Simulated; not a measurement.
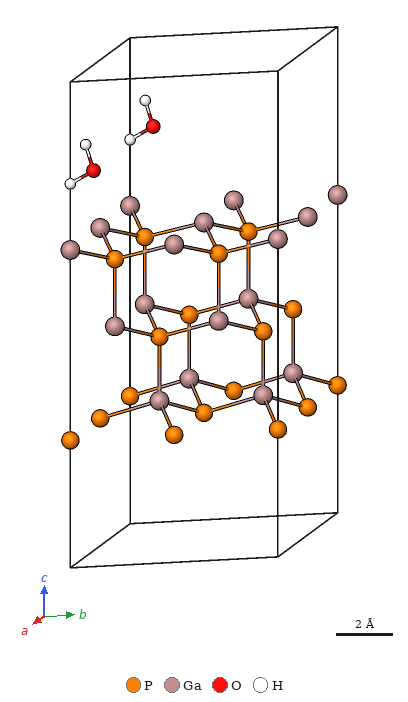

Fig. 1: The input geometry (ball-and-stick view of the cell of the calculation, with the vacuum cut short, seen slightly off an axis). An atom can appear more than once, as a periodic image.

# Geometry relaxation of Ga12P12H2O (part 1 of 4)

- system: Ga12P12H2O (slab, 27 atoms in the cell)
- method: DFT PBE+D3(BJ), scalar-relativistic, plane waves, PAW, no spin polarisation

The structure derives from an entry of the Crystallography Open Database. The input holds or restrains some coordinates. It belongs to a series of runs on one base structure; here: 1 H2O a cell, tilted, over a top Ga site.

Log:
```
Engine: dft, aarch64-unknown-linux-gnu
Pseudopotentials: kind: paw
Pseudopotential: P, paw, valence charge 5, recommended cutoff 420 eV (normal), P.paw
Pseudopotential: Ga, paw, valence charge 13, recommended cutoff 420 eV (normal), Ga.paw
Pseudopotential: O, paw, valence charge 6, recommended cutoff 420 eV (normal), O.paw
Pseudopotential: H, paw, valence charge 1, recommended cutoff 420 eV (normal), H.paw
Functional definition: PBE
  parameter kappa = 0.804
  parameter beta = 0.06672455060314922
  exchange = pbe_x(kappa = kappa, mu = beta*pi^2/3)
  correlation = pbe_c(beta = beta)
Crystal: 27 atoms, lattice volume = 1363.263 Å³
Basis set: ecut = 420 eV, 26567 PW (Γ), exchange–correlation on 108×108×360 points (8 copies of the dense FFT grid, shifted against one another)
Bands: 139, of which v1, the nominal top of the filled ones, is band 112 counted from 1 (111 counted from 0)
Symmetry: 1 space group operations
Space group: P1 (ITA 1), of the structure as read, at distance tolerance 1.1e-4 Å
k-points: 5 of 9 (time reversal used)
Non-local potential: P, projectors of the file, l = 0: 2, l = 1: 2, l = 2: 2
Non-local potential: Ga, projectors of the file, l = 0: 2, l = 1: 2, l = 2: 3, l = 3: 1
Non-local potential: O, projectors of the file, l = 0: 2, l = 1: 2, l = 2: 1
Non-local potential: H, projectors of the file, l = 0: 2, l = 1: 1
PAW form: soft (Blöchl's): semilocal exchange-correlation on the pseudo side does not see the compensation charge
PAW one-centre angular grid: P, 110 points (default); XC on 64 Gauss nodes
PAW one-centre angular grid: Ga, 590 points (default); XC on 64 Gauss nodes
PAW one-centre angular grid: O, 110 points (default); XC on 64 Gauss nodes
PAW one-centre angular grid: H, 110 points (default); XC on 64 Gauss nodes
Initial density: superposition of atomic densities (neutral atoms: chi_scale 0, normalization atom), corrected by the library's trained network
Initial wavefunctions: pseudopotential atomic-orbital guess
Functional: x = pbe(κ = 0.804, μ = 0.2195149727645171), c = pbe(β = 0.06672455060314922)
SCF iter   1: F=—  HF=-55071.224471 eV  |F-HF|=—  |Δ(HF+E_count)|=         —  Δρ=2.08e-3  dr2=1.11e0  ethr=1.77e-3  p=0.727 e·Å  D=9.64e-2 V/Å  ΔV_dip=-2.56 eV  dr2_dipole=5.05e-1  V_vac-E_F(+/−)=3.34/5.90 eV  ⟨swp⟩=7.8  Hψ=3324  notcnv=0  defer=36
efield: sawtooth ramp at fractional position 0.9874 (placed from the atoms, in the widest stretch of the axis that holds none; the zero of the levels goes with the place), width 0.0400; the density the first Hamiltonian is built on has a dipole p = 0.727 e·Å; the dipole correction subtracts the counter field D = 9.64e-2 V/Å, which shifts the + side's vacuum level by -2.56 eV against the − side's; the planar-averaged density in the ramp window peaks in size at 2.0e-5 e/Å³
preconditioner: auto → LDOS  [metal: Δε(μ)=0.045 eV  Ē_g=13.465 eV  σ=0.050 eV  W_gap=0.42  n_scr=214 (ndim 8)  ℏωp=15.1 eV  f_vac=0.581  D(μ)=11.01/eV (n_scr^D=52)  β→1.0]
SCF iter   2: F=—  HF=-55071.183544 eV  |F-HF|=—  |Δ(HF+E_count)|=   4.09e-2  Δρ=1.34e-3  dr2=2.50e-1  ethr=4.97e-4  p=0.865 e·Å  D=1.15e-1 V/Å  ΔV_dip=-3.05 eV  dr2_dipole=1.16e-1  V_vac-E_F(+/−)=3.05/6.10 eV  ⟨swp⟩=2.2  Hψ=825  notcnv=0  defer=101
SCF iter   3: F=—  HF=-55071.179423 eV  |F-HF|=—  |Δ(HF+E_count)|=   4.12e-3  Δρ=5.01e-4  dr2=1.19e-2  ethr=1.12e-4  p=0.843 e·Å  D=1.12e-1 V/Å  ΔV_dip=-2.97 eV  dr2_dipole=1.11e-3  V_vac-E_F(+/−)=3.06/6.03 eV  ⟨swp⟩=1.2  Hψ=595  notcnv=0  defer=101
SCF iter   4: F=—  HF=-55071.178567 eV  |F-HF|=—  |Δ(HF+E_count)|=   8.56e-4  Δρ=3.89e-4  dr2=4.18e-3  ethr=5.32e-6  p=0.849 e·Å  D=1.13e-1 V/Å  ΔV_dip=-2.99 eV  dr2_dipole=3.53e-5  V_vac-E_F(+/−)=3.04/6.03 eV  ⟨swp⟩=2.0  Hψ=1148  notcnv=0  defer=101
SCF iter   5: F=—  HF=-55071.178134 eV  |F-HF|=—  |Δ(HF+E_count)|=   4.34e-4  Δρ=2.45e-4  dr2=4.24e-3  ethr=1.86e-6  p=0.853 e·Å  D=1.13e-1 V/Å  ΔV_dip=-3.00 eV  dr2_dipole=1.09e-3  V_vac-E_F(+/−)=3.03/6.03 eV  ⟨swp⟩=2.0  Hψ=1169  notcnv=0  defer=101
SCF iter   6: F=—  HF=-55071.177778 eV  |F-HF|=—  |Δ(HF+E_count)|=   3.56e-4  Δρ=1.23e-4  dr2=7.28e-4  ethr=1.86e-6  p=0.853 e·Å  D=1.13e-1 V/Å  ΔV_dip=-3.00 eV  dr2_dipole=1.12e-4  V_vac-E_F(+/−)=3.02/6.03 eV  ⟨swp⟩=2.0  Hψ=1046  notcnv=0  defer=101
SCF iter   7: F=—  HF=-55071.177763 eV  |F-HF|=—  |Δ(HF+E_count)|=   1.54e-5  Δρ=6.15e-5  dr2=1.49e-4  ethr=3.25e-7  p=0.852 e·Å  D=1.13e-1 V/Å  ΔV_dip=-3.00 eV  dr2_dipole=1.88e-6  V_vac-E_F(+/−)=3.03/6.03 eV  ⟨swp⟩=2.0  Hψ=798  notcnv=0  defer=101
SCF iter   8: F=-55071.177739 eV  HF=-55071.177764 eV  |F-HF|=2.56e-5  |Δ(HF+E_count)|=   1.61e-6  Δρ=3.23e-5  dr2=3.65e-5  ethr=1.79e-8  p=0.852 e·Å  D=1.13e-1 V/Å  ΔV_dip=-3.00 eV  dr2_dipole=1.52e-6  V_vac-E_F(+/−)=3.03/6.03 eV  ⟨swp⟩=23.4  Hψ=8575  notcnv=0
SCF 1 converged in 8 iterations: F = -55071.177739 eV  dr2 = 3.65e-5
  Residual-converged pass: ⟨swp⟩=1.0  Hψ=715  notcnv=0  max |occ|·‖R‖ = 7.0e-9 eV (tolerance 1.0e-8 eV)  dr2=3.65e-5  dr2_onsite=3.90e-6  max |Δocc| = 1.1e-10
  greatest PAW one-centre occupation: 0.995 electrons in one spin orbital (limit 2), on the Ga atom at site 22 (counted from 0), in its partial waves of l = 2
relax step   1: F+E_penalty+E_count = -55071.17773858 eV  Δ(F+E_penalty+E_count) = +0.000e0 eV  max|allowed force component| = 8.041e-1 eV/Å  Δτ_max = 0.0000 Å  (8 SCF iters, dr2 threshold 4.00e-5 eV, accepted)
Initial density: handed on by an earlier stage of this run
Initial wavefunctions: those handed on with the density
iter 1 solved again at ethr=1.89e-4 eV; its pass at ethr=3.10e-3 eV (dr2=4.24e-1 eV) is discarded
SCF iter   1: F=—  HF=-55071.313577 eV  |F-HF|=—  |Δ(HF+E_count)|=         —  Δρ=9.00e-3  dr2=4.27e-1  ethr=1.89e-4  p=0.852 e·Å  D=1.13e-1 V/Å  ΔV_dip=-3.00 eV  dr2_dipole=5.99e-4  V_vac-E_F(+/−)=3.02/6.02 eV  ⟨swp⟩=1.8  Hψ=2669  notcnv=0  defer=96
efield: sawtooth ramp at fractional position 0.9874 (handed on by an earlier solve), width 0.0400; the density the first Hamiltonian is built on has a dipole p = 0.852 e·Å; the dipole correction subtracts the counter field D = 1.13e-1 V/Å, which shifts the + side's vacuum level by -3.00 eV against the − side's; the planar-averaged density in the ramp window peaks in size at 4.1e-6 e/Å³
preconditioner: auto → LDOS  [metal: Δε(μ)=0.046 eV  Ē_g=13.422 eV  σ=0.050 eV  W_gap=0.47  n_scr=214 (ndim 8)  ℏωp=15.1 eV  f_vac=0.580  D(μ)=12.42/eV (n_scr^D=52)  β→1.0]
SCF iter   2: F=—  HF=-55071.234189 eV  |F-HF|=—  |Δ(HF+E_count)|=   7.94e-2  Δρ=3.09e-3  dr2=1.16e-1  ethr=1.89e-4  p=0.809 e·Å  D=1.07e-1 V/Å  ΔV_dip=-2.85 eV  dr2_dipole=1.19e-2  V_vac-E_F(+/−)=3.20/6.05 eV  ⟨swp⟩=4.0  Hψ=1466  notcnv=0  defer=96
SCF iter   3: F=—  HF=-55071.218232 eV  |F-HF|=—  |Δ(HF+E_count)|=   1.60e-2  Δρ=8.69e-4  dr2=1.19e-2  ethr=5.16e-5  p=0.811 e·Å  D=1.08e-1 V/Å  ΔV_dip=-2.86 eV  dr2_dipole=3.44e-4  V_vac-E_F(+/−)=3.18/6.03 eV  ⟨swp⟩=3.0  Hψ=1445  notcnv=0  defer=101
SCF iter   4: F=—  HF=-55071.216281 eV  |F-HF|=—  |Δ(HF+E_count)|=   1.95e-3  Δρ=3.93e-4  dr2=3.61e-3  ethr=5.32e-6  p=0.813 e·Å  D=1.08e-1 V/Å  ΔV_dip=-2.87 eV  dr2_dipole=4.05e-4  V_vac-E_F(+/−)=3.17/6.03 eV  ⟨swp⟩=3.0  Hψ=1083  notcnv=0  defer=101
SCF iter   5: F=—  HF=-55071.217312 eV  |F-HF|=—  |Δ(HF+E_count)|=   1.03e-3  Δρ=2.34e-4  dr2=1.58e-3  ethr=1.61e-6  p=0.807 e·Å  D=1.07e-1 V/Å  ΔV_dip=-2.84 eV  dr2_dipole=1.37e-4  V_vac-E_F(+/−)=3.19/6.03 eV  ⟨swp⟩=2.8  Hψ=1158  notcnv=0  defer=101
SCF iter   6: F=—  HF=-55071.217541 eV  |F-HF|=—  |Δ(HF+E_count)|=   2.30e-4  Δρ=1.01e-4  dr2=2.54e-4  ethr=7.04e-7  p=0.804 e·Å  D=1.07e-1 V/Å  ΔV_dip=-2.83 eV  dr2_dipole=2.91e-6  V_vac-E_F(+/−)=3.20/6.03 eV  ⟨swp⟩=2.0  Hψ=1173  notcnv=0  defer=101
SCF iter   7: F=—  HF=-55071.217495 eV  |F-HF|=—  |Δ(HF+E_count)|=   4.56e-5  Δρ=4.06e-5  dr2=6.06e-5  ethr=1.13e-7  p=0.803 e·Å  D=1.07e-1 V/Å  ΔV_dip=-2.83 eV  dr2_dipole=8.14e-7  V_vac-E_F(+/−)=3.20/6.03 eV  ⟨swp⟩=2.0  Hψ=1155  notcnv=0  defer=101
SCF iter   8: F=-55071.217488 eV  HF=-55071.217492 eV  |F-HF|=4.27e-6  |Δ(HF+E_count)|=   3.28e-6  Δρ=2.33e-5  dr2=2.02e-5  ethr=1.80e-8  p=0.803 e·Å  D=1.07e-1 V/Å  ΔV_dip=-2.83 eV  dr2_dipole=1.55e-6  V_vac-E_F(+/−)=3.20/6.03 eV  ⟨swp⟩=22.0  Hψ=7964  notcnv=0
SCF 2 converged in 8 iterations: F = -55071.217488 eV  dr2 = 2.02e-5
[... from here on the iterations of each SCF are left out, up to the last one ...]
relax step   2: F+E_penalty+E_count = -55071.21748789 eV  Δ(F+E_penalty+E_count) = -3.975e-2 eV  max|allowed force component| = 5.207e-1 eV/Å  Δτ_max = 0.1941 Å  (8 SCF iters, dr2 threshold 4.04e-5 eV, accepted)
[... from here on the SCF iterations and repeated set-up lines of each step are left out, up to the last step ...]
SCF 3 converged in 10 iterations: F = -55071.245578 eV  dr2 = 6.85e-6
relax step   3: F+E_penalty+E_count = -55071.24557764 eV  Δ(F+E_penalty+E_count) = -2.809e-2 eV  max|allowed force component| = 1.070e0 eV/Å  Δτ_max = 0.1973 Å  (10 SCF iters, dr2 threshold 1.69e-5 eV, accepted)
SCF 4 converged in 9 iterations: F = -55071.332315 eV  dr2 = 7.71e-5
relax step   4: F+E_penalty+E_count = -55071.33231540 eV  Δ(F+E_penalty+E_count) = -8.674e-2 eV  max|allowed force component| = 1.414e0 eV/Å  Δτ_max = 0.1953 Å  (9 SCF iters, dr2 threshold 1.00e-4 eV, accepted)
SCF 5 converged in 9 iterations: F = -55071.489320 eV  dr2 = 6.46e-5
relax step   5: F+E_penalty+E_count = -55071.48931982 eV  Δ(F+E_penalty+E_count) = -1.570e-1 eV  max|allowed force component| = 9.560e-1 eV/Å  Δτ_max = 0.1947 Å  (9 SCF iters, dr2 threshold 1.00e-4 eV, accepted)
SCF 6 converged in 9 iterations: F = -55071.665467 eV  dr2 = 7.78e-5
relax step   6: F+E_penalty+E_count = -55071.66546734 eV  Δ(F+E_penalty+E_count) = -1.761e-1 eV  max|allowed force component| = 3.560e-1 eV/Å  Δτ_max = 0.1935 Å  (9 SCF iters, dr2 threshold 1.00e-4 eV, accepted)
SCF 7 converged in 10 iterations: F = -55071.763141 eV  dr2 = 1.59e-5
relax step   7: F+E_penalty+E_count = -55071.76314050 eV  Δ(F+E_penalty+E_count) = -9.767e-2 eV  max|allowed force component| = 4.262e-1 eV/Å  Δτ_max = 0.1947 Å  (10 SCF iters, dr2 threshold 1.76e-5 eV, accepted)
SCF 8 converged in 11 iterations: F = -55071.791281 eV  dr2 = 9.21e-6
relax step   8: F+E_penalty+E_count = -55071.79128132 eV  Δ(F+E_penalty+E_count) = -2.814e-2 eV  max|allowed force component| = 8.459e-1 eV/Å  Δτ_max = 0.1908 Å  (11 SCF iters, dr2 threshold 2.52e-5 eV, accepted)
SCF 9 converged in 6 iterations: F = -55071.841619 eV  dr2 = 3.55e-5
relax step   9: F+E_penalty+E_count = -55071.84161852 eV  Δ(F+E_penalty+E_count) = -5.034e-2 eV  max|allowed force component| = 1.419e-1 eV/Å  Δτ_max = 0.2000 Å  (6 SCF iters, dr2 threshold 1.00e-4 eV, accepted)
SCF 10 converged in 12 iterations: F = -55071.828490 eV  dr2 = 8.59e-8
relax step  10: F+E_penalty+E_count = -55071.82849025 eV  Δ(F+E_penalty+E_count) = +1.313e-2 eV  max|allowed force component| = 1.005e0 eV/Å  Δτ_max = 0.1992 Å  (12 SCF iters, rejected (line search))
SCF 11 converged in 10 iterations: F = -55071.851871 eV  dr2 = 9.78e-8
relax step  11: F+E_penalty+E_count = -55071.85187110 eV  Δ(F+E_penalty+E_count) = -1.025e-2 eV  max|allowed force component| = 2.349e-1 eV/Å  Δτ_max = 0.0979 Å  (10 SCF iters, accepted)
SCF 12 converged in 8 iterations: F = -55071.858753 eV  dr2 = 2.23e-6
relax step  12: F+E_penalty+E_count = -55071.85875297 eV  Δ(F+E_penalty+E_count) = -6.882e-3 eV  max|allowed force component| = 1.512e-1 eV/Å  Δτ_max = 0.1000 Å  (8 SCF iters, dr2 threshold 3.45e-6 eV, accepted)
SCF 13 converged in 8 iterations: F = -55071.863604 eV  dr2 = 6.96e-6
relax step  13: F+E_penalty+E_count = -55071.86360371 eV  Δ(F+E_penalty+E_count) = -4.851e-3 eV  max|allowed force component| = 9.845e-2 eV/Å  Δτ_max = 0.1463 Å  (8 SCF iters, dr2 threshold 9.47e-6 eV, accepted)
SCF 14 converged in 7 iterations: F = -55071.863533 eV  dr2 = 2.81e-6
relax step  14: F+E_penalty+E_count = -55071.86353277 eV  Δ(F+E_penalty+E_count) = +7.094e-5 eV  max|allowed force component| = 4.241e-1 eV/Å  Δτ_max = 0.1957 Å  (7 SCF iters, dr2 threshold 4.01e-6 eV, rejected (line search))
SCF 15 converged in 13 iterations: F = -55071.863610 eV  dr2 = 9.68e-9
relax step  15: F+E_penalty+E_count = -55071.86360971 eV  Δ(F+E_penalty+E_count) = -5.999e-6 eV  max|allowed force component| = 9.863e-2 eV/Å  Δτ_max = 0.0000 Å  (13 SCF iters, accepted)
SCF 16 converged in 7 iterations: F = -55071.863525 eV  dr2 = 2.76e-6
relax step  16: F+E_penalty+E_count = -55071.86352482 eV  Δ(F+E_penalty+E_count) = +8.488e-5 eV  max|allowed force component| = 4.242e-1 eV/Å  Δτ_max = 0.1957 Å  (7 SCF iters, dr2 threshold 4.13e-6 eV, rejected (line search))
SCF 17 converged in 14 iterations: F = -55071.865084 eV  dr2 = 4.09e-9
relax step  17: F+E_penalty+E_count = -55071.86508416 eV  Δ(F+E_penalty+E_count) = -1.474e-3 eV  max|allowed force component| = 6.558e-2 eV/Å  Δτ_max = 0.0978 Å  (14 SCF iters, accepted)
SCF 18 converged in 11 iterations: F = -55071.867516 eV  dr2 = 6.60e-8
relax step  18: F+E_penalty+E_count = -55071.86751648 eV  Δ(F+E_penalty+E_count) = -2.432e-3 eV  max|allowed force component| = 9.417e-2 eV/Å  Δτ_max = 0.0975 Å  (11 SCF iters, dr2 threshold 1.90e-6 eV, accepted)
SCF 19 converged in 7 iterations: F = -55071.870109 eV  dr2 = 2.51e-6
relax step  19: F+E_penalty+E_count = -55071.87010883 eV  Δ(F+E_penalty+E_count) = -2.592e-3 eV  max|allowed force component| = 1.550e-1 eV/Å  Δτ_max = 0.1464 Å  (7 SCF iters, dr2 threshold 3.92e-6 eV, accepted)
SCF 20 converged in 5 iterations: F = -55071.869219 eV  dr2 = 1.75e-5
relax step  20: F+E_penalty+E_count = -55071.86921868 eV  Δ(F+E_penalty+E_count) = +8.902e-4 eV  max|allowed force component| = 5.877e-1 eV/Å  Δτ_max = 0.1951 Å  (5 SCF iters, dr2 threshold 2.40e-5 eV, rejected (line search))
SCF 21 converged in 9 iterations: F = -55071.873242 eV  dr2 = 6.55e-8
relax step  21: F+E_penalty+E_count = -55071.87324209 eV  Δ(F+E_penalty+E_count) = -3.133e-3 eV  max|allowed force component| = 2.837e-2 eV/Å  Δτ_max = 0.0975 Å  (9 SCF iters, accepted)
SCF 22 converged in 10 iterations: F = -55071.876000 eV  dr2 = 7.14e-8
relax step  22: F+E_penalty+E_count = -55071.87599952 eV  Δ(F+E_penalty+E_count) = -2.757e-3 eV  max|allowed force component| = 2.768e-2 eV/Å  Δτ_max = 0.0975 Å  (10 SCF iters, accepted)
SCF 23 converged in 11 iterations: F = -55071.879869 eV  dr2 = 4.29e-8
relax step  23: F+E_penalty+E_count = -55071.87986901 eV  Δ(F+E_penalty+E_count) = -3.869e-3 eV  max|allowed force component| = 1.167e-1 eV/Å  Δτ_max = 0.1463 Å  (11 SCF iters, accepted)
SCF 24 converged in 5 iterations: F = -55071.885285 eV  dr2 = 1.01e-5
relax step  24: F+E_penalty+E_count = -55071.88528510 eV  Δ(F+E_penalty+E_count) = -5.416e-3 eV  max|allowed force component| = 2.413e-1 eV/Å  Δτ_max = 0.1950 Å  (5 SCF iters, dr2 threshold 1.30e-5 eV, accepted)
SCF 25 converged in 5 iterations: F = -55071.891520 eV  dr2 = 1.02e-5
relax step  25: F+E_penalty+E_count = -55071.89151973 eV  Δ(F+E_penalty+E_count) = -6.235e-3 eV  max|allowed force component| = 3.572e-1 eV/Å  Δτ_max = 0.1952 Å  (5 SCF iters, dr2 threshold 5.82e-5 eV, accepted)
SCF 26 converged in 5 iterations: F = -55071.899362 eV  dr2 = 8.21e-6
relax step  26: F+E_penalty+E_count = -55071.89936185 eV  Δ(F+E_penalty+E_count) = -7.842e-3 eV  max|allowed force component| = 3.868e-1 eV/Å  Δτ_max = 0.1950 Å  (5 SCF iters, dr2 threshold 1.00e-4 eV, accepted)
SCF 27 converged in 5 iterations: F = -55071.908332 eV  dr2 = 1.37e-5
relax step  27: F+E_penalty+E_count = -55071.90833177 eV  Δ(F+E_penalty+E_count) = -8.970e-3 eV  max|allowed force component| = 4.381e-1 eV/Å  Δτ_max = 0.1966 Å  (5 SCF iters, dr2 threshold 1.00e-4 eV, accepted)
SCF 28 converged in 5 iterations: F = -55071.918916 eV  dr2 = 1.80e-5
relax step  28: F+E_penalty+E_count = -55071.91891601 eV  Δ(F+E_penalty+E_count) = -1.058e-2 eV  max|allowed force component| = 4.060e-1 eV/Å  Δτ_max = 0.1955 Å  (5 SCF iters, dr2 threshold 1.00e-4 eV, accepted)
SCF 29 converged in 5 iterations: F = -55071.930533 eV  dr2 = 1.73e-5
```
